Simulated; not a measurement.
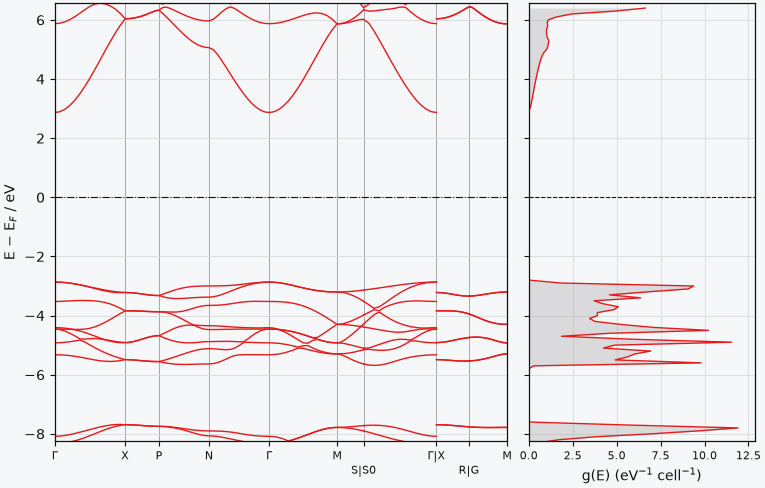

Band structure and density of states. Energies are counted from the Fermi level.

> Which of these calculations gave it?
A. SiO$_{2}$, space group I-42d, 6 atoms in the cell; PBE
B. AgBiSe$_{2}$, space group R-3m (No. 166), 4 atoms in the cell; PBE
C. CsGe, space group Cmcm (No. 63), 4 atoms in the cell; r2SCAN

A. An insulator. The gap along this path is 5.73 eV and direct: both edges lie at Γ. Two bands meet at the valence-band top at Γ: it is doubly degenerate (spin aside). The top valence band spans 0.5 eV and the lowest conduction band 3.6 eV. A body-centred tetragonal lattice: the path Γ–X–P–N–Γ–M–S|S0–Γ|X–R|G–M runs through the special points of its Brillouin zone.

Level of theory: DFT PBE, scalar-relativistic, plane waves, PAW, no spin polarisation, 6×6×6 k mesh, Gaussian smearing of 0.02 eV.

Wall time of the runs: PBE single point (2 runs, 4 to 6 atoms), 2 min each; r2SCAN single point (4 atoms), 4.1 min. They ran on one thread of Arm Neoverse V1 (where recorded). This isn't a like-for-like benchmark. Some hosts were shared, so the times are rough. The program was a development build.
